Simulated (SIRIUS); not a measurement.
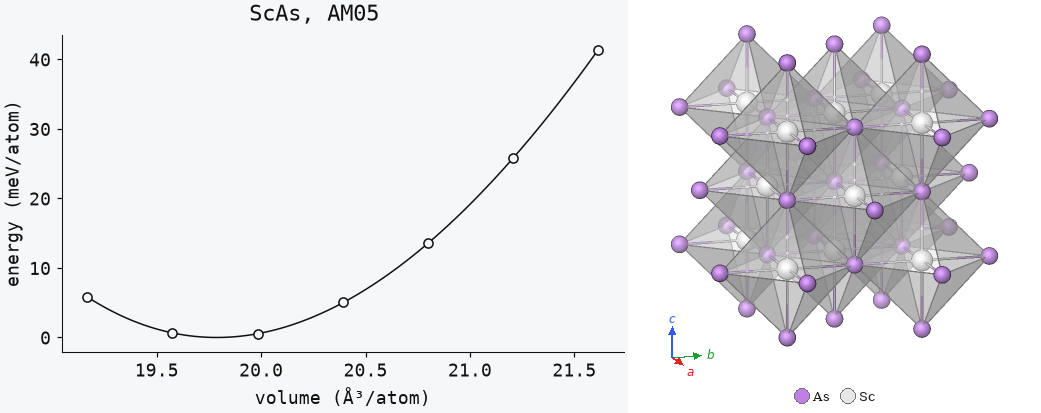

The plot gives the computed energy against volume for ScAs, space group Fm-3m (No. 225). The conventional cell is drawn beside the plot.

Structure:
```yaml
crystal:
  lattice:
    - [0.00000, 2.73200, 2.73200]
    - [2.73200, 0.00000, 2.73200]
    - [2.73200, 2.73200, 0.00000]
  atoms:
    - { symbol: As, position: [0.50000, 0.50000, 0.50000] }
    - { symbol: Sc, position: [0.00000, 0.00000, 0.00000] }
```

Computed with SIRIUS 7.12.0: all-electron LAPW DFT, no spin polarisation; energies at scaled volumes of the given cell, shape and fractions fixed, counted from the fit's minimum, third-order Birch-Murnaghan fit. Level: AM05.

k mesh 8×8×8; occupations Fermi–Dirac; smearing width 0.05 eV; potentials all electron FP LAPW; program settings basis apw+lo standard, gk cutoff 3.67 1/bohr, pw cutoff 20 1/bohr.

This calculation gives: equilibrium volume 19.79 Å³/atom and bulk modulus 91.3 GPa.

Now the level changes from AM05 to LDA. Predict the effect.

The equilibrium volume falls from 19.79 to 19.19 Å³/atom (−3.0 %) and the bulk modulus rises from 91.3 to 99.5 GPa (+9.0 %).

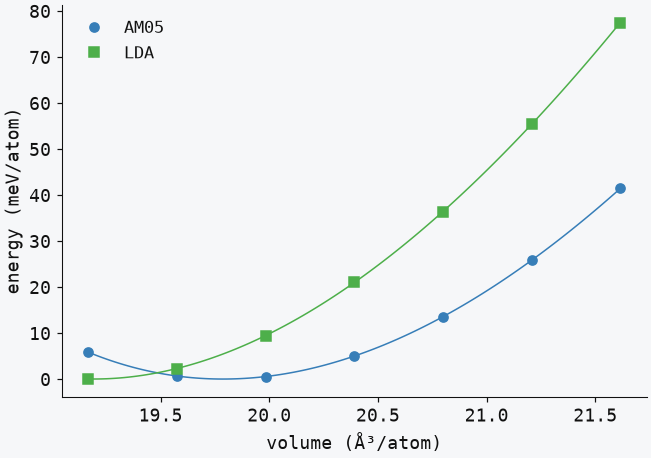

The two results together.

For LDA, limits of the calculation: the fit and the printed pressures may not fully agree, or the minimum may lie near the end of the range.

V0 and the bulk modulus come from third-order Birch–Murnaghan fits.

Wall-clock times with 2 atoms in the input: LDA equation of state, 5.2 min on one thread of Arm Neoverse V1; AM05 equation of state, 5.2 min on one thread of AMD EPYC 7B13 (Zen 3). Each time covers all that its run computed. The hosts were shared with other jobs, which can slow a run.
